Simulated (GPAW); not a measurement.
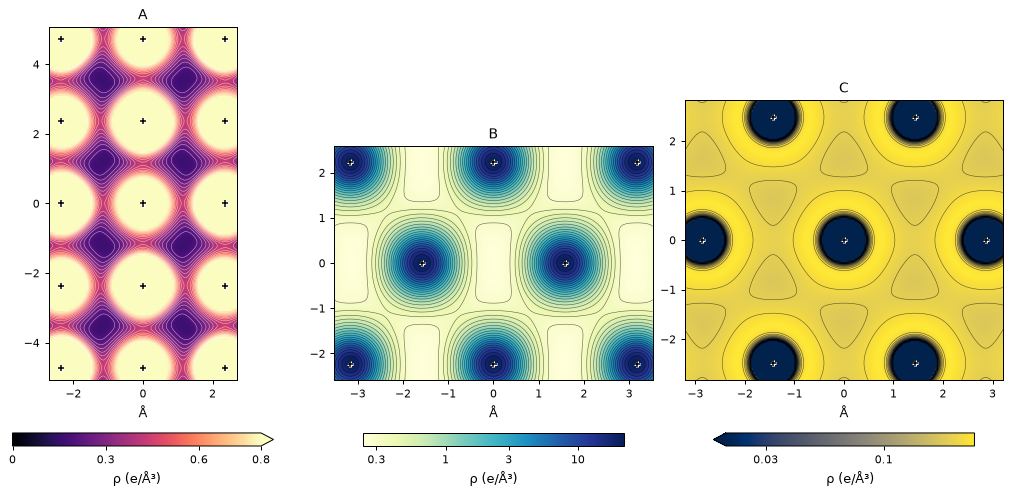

The valence pseudo-density of 3 systems, each on a plane through atoms (crosses mark nuclei in the plane).

Method: Kohn-Sham DFT of a periodic cell, PBE, GPAW PAW data sets (gpaw-data 1.2.1) in GPAW.

System 1: Mo, the (101̄) plane of the conventional cell. Space group Im-3m; a cell that goes back to a database of computed crystals (as listed there, or changed since), not necessarily the ambient phase; computed pressure about −2 GPa in this cell.

```xyz
2
Lattice="3.1676 0.0000 0.0000 0.0000 3.1676 0.0000 0.0000 0.0000 3.1676" Properties=species:S:1:pos:R:3 pbc="T T T"
Mo    0.0000    0.0000    0.0000
Mo    1.5838    1.5838    1.5838
```

System 2: ZrC, the (010) plane of the conventional cell. Space group Fm-3m; computed pressure about −4 GPa in this cell.

```
Zr C
1.0
     4.73000    0.00000    0.00000
     0.00000    4.73000    0.00000
     0.00000    0.00000    4.73000
Zr C
4 4
Cartesian
  2.3650 0.0000 0.0000
  0.0000 2.3650 0.0000
  0.0000 0.0000 2.3650
  2.3650 2.3650 2.3650
  0.0000 0.0000 0.0000
  2.3650 2.3650 0.0000
  2.3650 0.0000 2.3650
  0.0000 2.3650 2.3650
```

System 3: Al, the (111) plane of the conventional cell. Space group Fm-3m.

```cif
data_structure
_symmetry_space_group_name_H-M 'P 1'
_symmetry_Int_Tables_number 1
_cell_length_a 4.0496
_cell_length_b 4.0496
_cell_length_c 4.0496
_cell_angle_alpha 90.000
_cell_angle_beta 90.000
_cell_angle_gamma 90.000
_cell_volume 66.41
loop_
_atom_site_label
_atom_site_type_symbol
_atom_site_fract_x
_atom_site_fract_y
_atom_site_fract_z
_atom_site_occupancy
Al1 Al 0.00000 0.00000 0.00000 1
Al2 Al 0.50000 0.50000 0.00000 1
Al3 Al 0.50000 0.00000 0.50000 1
Al4 Al 0.00000 0.50000 0.50000 1
```

Match each panel to its system.

Answer. Panel A is system 2, ZrC: the plane holds Zr and C. Zr–C (2.37 Å): the density is about 0.44 e/Å³ at the midpoint. Panel B is system 1, Mo: the plane holds Mo. Mo–Mo (2.74 Å): the density is about 0.37 e/Å³ at the midpoint. Panel C is system 3, Al: the plane holds Al. Al–Al (2.86 Å): ρ at the midpoint is about 0.2 e/Å³.

Cost: 3 timed runs behind this took 6.6 to 7.8 s of wall time each, on one thread of Arm Neoverse V1 or Intel Xeon Platinum 8488C (Sapphire Rapids). The hosts were shared with other jobs.
